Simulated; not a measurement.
## Energy of As along a strain of the cell

System: As (R-3m, 2 atoms in the cell).
Method: Kohn-Sham DFT of a periodic cell, PBE, built-in PAW, no spin polarisation.

The 6 runs differ only in the geometry, by a strain of the cell at fixed fractional positions. Against run 4, the strain is εxx = η and εyy = η. The structure derives from an entry of the Crystallography Open Database.

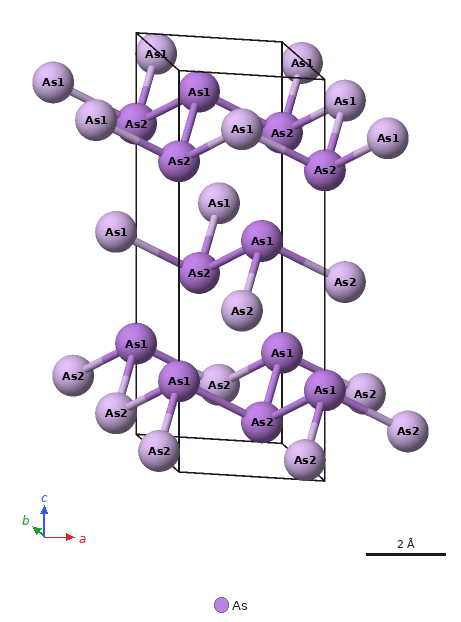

Figure 1. The structure of run 4 (ball-and-stick view of the cell 3 times as large as that of the calculation, set on its symmetry axes, seen slightly off an axis; neighbours outside the cell are drawn fainter; atoms are numbered from 1 in the order of the input). An atom can appear more than once, as a periodic image.

### Input of run 4
```yaml
crystal:
  lattice:
    - [1.8996048677, 1.0967373817, 3.5140619945]
    - [-1.8996048677, 1.0967373817, 3.5140619945]
    - [0.0, -2.1934747634, 3.5140619945]
  atoms:
    - { symbol: As, position: [0.226, 0.226, 0.226] }
    - { symbol: As, position: [0.774, 0.774, 0.774] }
hamiltonian:
  xc: pbe
  pseudopotentials: { kind: paw }
kpoints:
  mp_grid: { grid: [7, 7, 7] }
scf:
  occupations: { method: fermi_dirac, width: 0.05 }
output:
  forces: true
  stress: true
  eigenvalues: true
```

Command:
```bash
dft run input.yaml --threads 2 --pin off --max-ram 5632MiB --backend cpu --events-out ev --progress --plain --runs-dir out
```

Run 5 differs from it as follows:
```diff
-    - [1.8996048677, 1.0967373817, 3.5140619945]
-    - [-1.8996048677, 1.0967373817, 3.5140619945]
-    - [0.0, -2.1934747634, 3.5140619945]
+    - [1.9184128367, 1.1075961676, 3.5140619945]
+    - [-1.9184128367, 1.1075961676, 3.5140619945]
+    - [0.0, -2.2151923353, 3.5140619945]
```

### Results, with one run withheld

```csv
run,strain parameter η (%),"free energy per atom, from the lowest run given (meV)",pressure (GPa),gap on the mesh (eV)
1,−4.9505,100.32,12.65,0.00
2,−2.9703,40.77,7.74,0.00
3,−0.9901,7.67,3.62,0.00
4,0.0000,0.00,1.83,0.03
5,0.9901,?,?,?
6,2.9703,8.02,−2.59,0.19
```

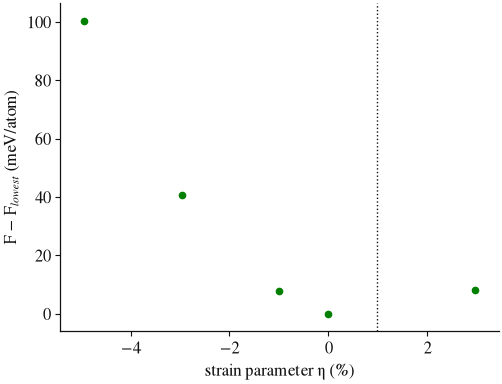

Figure 2. Free energy per atom of the runs given; the dotted line marks run 5.

Fit the runs given and predict run 5.

A cubic polynomial in the coordinate, fitted to the 5 runs given, misses them by at most 0.02 meV per atom. With x = η + 1.1881, it reads F = 9.8673 − 11.771 x + 3.0059 x² − 0.067842 x³ (meV per atom). At run 5 it gives −2.21 meV per atom, and the run itself gives −2.26. The fit has its minimum at η = 0.9204 %. The gap on the mesh lies between 0.00 eV (run 1) and 0.19 eV (run 6); run 5 has 0.09 eV. These are gaps of this functional on this mesh, which can miss the band edges; they aren't the measured gap.

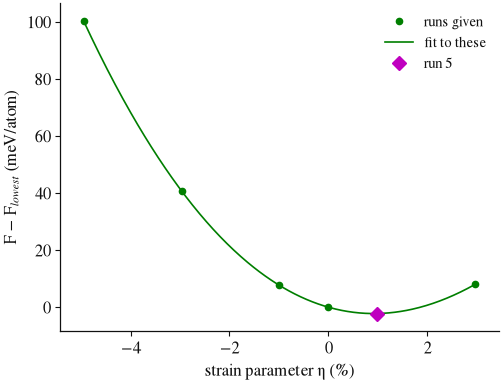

Figure 3. The fit and the withheld run.

### Output, shortened to warnings, some set-up lines, iterations and results (run 5)
```
Basis set: ecut = 420 eV, 875 PW (Γ), exchange–correlation on 60×60×60 points (8 copies of the dense FFT grid, shifted against one another)
Symmetry: 12 space group operations
k-points: 44 of 343
Initial density: superposition of atomic densities (neutral atoms: chi_scale 0, normalization atom), corrected by the library's trained network
[...]
SCF iter   1: F=—  HF=-9712.291600 eV  |F-HF|=—  |Δ(HF+E_count)|=         —  Δρ=1.18e-3  dr2=4.12e-4  ethr=1.77e-3  ⟨swp⟩=5.8  Hψ=3901  notcnv=0
SCF iter   2: F=—  HF=-9712.291738 eV  |F-HF|=—  |Δ(HF+E_count)|=   1.38e-4  Δρ=7.57e-4  dr2=1.84e-4  ethr=1.37e-6  ⟨swp⟩=2.0  Hψ=1837  notcnv=0
SCF iter   3: F=—  HF=-9712.291888 eV  |F-HF|=—  |Δ(HF+E_count)|=   1.50e-4  Δρ=3.71e-4  dr2=6.03e-5  ethr=6.13e-7  ⟨swp⟩=2.0  Hψ=1497  notcnv=0
SCF iter   4: F=—  HF=-9712.291933 eV  |F-HF|=—  |Δ(HF+E_count)|=   4.49e-5  Δρ=1.10e-4  dr2=6.07e-6  ethr=2.01e-7  ⟨swp⟩=2.0  Hψ=1057  notcnv=0
SCF iter   5: F=—  HF=-9712.291933 eV  |F-HF|=—  |Δ(HF+E_count)|=   6.17e-7  Δρ=3.30e-5  dr2=7.20e-7  ethr=2.02e-8  ⟨swp⟩=2.0  Hψ=1497  notcnv=0
SCF iter   6: F=-9712.291932 eV  HF=-9712.291933 eV  |F-HF|=5.14e-8  |Δ(HF+E_count)|=   2.11e-9  Δρ=1.36e-5  dr2=9.25e-8  ethr=3.33e-10  ⟨swp⟩=2.5  Hψ=3247  notcnv=0
SCF 1 converged in 6 iterations: F = -9712.291932 eV  dr2 = 9.25e-8
SCF converged after 6 iterations
Free energy (F): -9712.291932 eV
Harris-Foulkes:  -9712.291933 eV  (|F-HF|=5.14e-8)
Internal energy: -9712.289730 eV  (E = F + TS)
E sigma→0 (E₀):  -9712.290831 eV
Entropy (-TS):   -0.002203 eV (-1.101 meV/atom)
Fermi energy:    10.068542 eV
--- Per-component energies (eV) ---
  E_band       = -483.753282
  E_kinetic    = 204.060872
  E_local      = -3408.807452  (includes V_loc(G=0)·N_el)
  E_nonlocal   = -1341.494586
  E_hartree    = 1877.153158
  E_xc         = -158.105505
  E_vxc        = -157.940611  (∫ρ·V_xc dr)
  E_paw        = -3669.080997  (= ΣΔE_a)
  E_vpaw       = 466.111351  (= ΣTr[D̂ρ^β])
  E_aug_tail   = 0.000016  (compensation charges beyond the density's cutoff)
  E_ewald      = -3216.015236
  E_smearing   = -0.002203  (= −TS)
  E_closure    = 0.000000  (closes the sum)
  Σ components = -9712.291932   (vs F -9712.291932, Δ=0.00e0)
--- Forces (eV/Å), atoms counted from 1 ---
  atom   1  As     0.00000000    -0.00000000     0.18772016
  atom   2  As    -0.00000000     0.00000000    -0.18772016
  max |Σ_I F_I| component: 4.63e-18 eV/Å
--- Stress (GPa, compression-positive) ---
       -0.115349      -0.000000      -0.000000
        0.000000      -0.115349      -0.000000
       -0.000000      -0.000000       0.861173
  P = ⅓ Tr σ = 0.2102 GPa (2.102 kbar)
```

Cost: 6 timed runs behind this (PBE single point; inputs of 2 atoms) took 1.3 to 1.8 s of wall time each (median 1.4 s), on 2 threads of Arm Neoverse V1. The hosts were shared with other jobs. The program was a development build.
